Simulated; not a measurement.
Te

```
Te
1.0
     4.61181    0.00000    0.00000
    -2.30590    3.99394    0.00000
     0.00000    0.00000    5.07286
Te
3
Direct
  0.33333 0.66667 0.16667
  0.00000 0.00000 0.50000
  0.66667 0.33333 0.83333
```

Space group R-3m; a cell that goes back to a database of computed crystals (as listed there, or changed since), not necessarily the ambient phase.

These are results of an electronic-structure code, Kohn-Sham DFT of a periodic cell, PBE with D3(BJ), PseudoDojo standard, not measurements.

### Predict the valence pseudo-density and electron localisation function between the atoms.

Te–Te (3.15 Å): the density is about 0.21 e/Å³ at the midpoint; the ELF is about 0.45 at the midpoint.

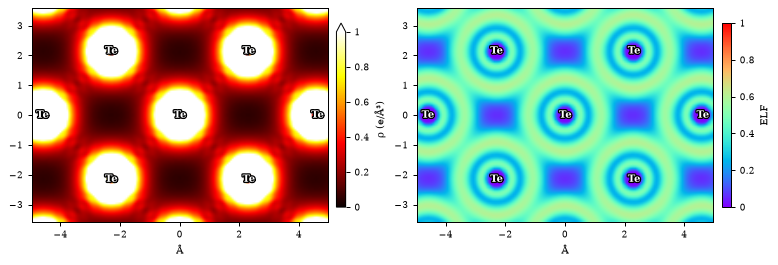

Computed valence pseudo-density and electron localisation function on the (011̄) plane of the conventional cell, in this order. 

In a pseudopotential calculation such maps are meaningful between the atoms, not at the nuclei.

Time and hardware: the run behind this needed 6.6 s on one thread of Arm Neoverse V2, with a peak memory of 0.35 GiB. Command: `dft run input.yaml --threads 1 --pin off --max-ram 2560MiB --backend cpu --events-out ev --progress --plain --runs-dir out`. The host was shared, and the program was a development build.
